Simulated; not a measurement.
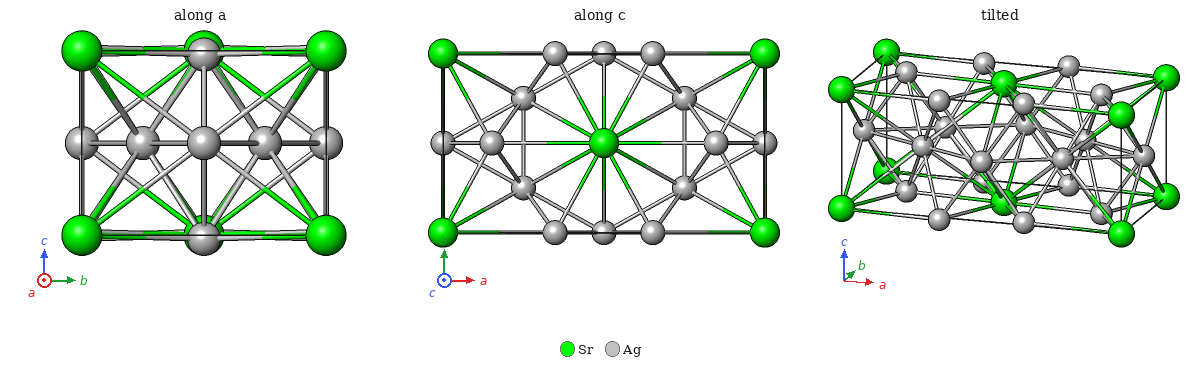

The image is a ball-and-stick drawing of a crystal, viewed along the a axis, along the c axis and slightly off an axis. The conventional unit cell is outlined; an atom on or near a face, edge or corner is repeated at each equivalent position.

Size of the cell: a = 10.084 Å, b = 5.607 Å, c = 4.235 Å, α = 90.00°, β = 91.24°, γ = 90.00°.

The composition is SrAg5.

### What are the crystal system and the lattice centring?

Base-centred monoclinic.

### Which space group does it belong to?

C2/m (No. 12), with Sr on 2a, Ag on 4i, Ag on 4f and Ag on 2d.

It goes back to a structure as deposited in the Crystallography Open Database. The cell was then strained or its atoms displaced on purpose. It was the input of a calculation with the program.

At this level of theory the cell isn't at rest (compressed, at 6 GPa and force components up to 1.1 eV/Å), so its distances can differ from those at equilibrium, the more so the softer the solid.

Cost: the PBEsol single point behind this (6 atoms in its input) took 53 s on one thread (processor not recorded). The program was a development build.
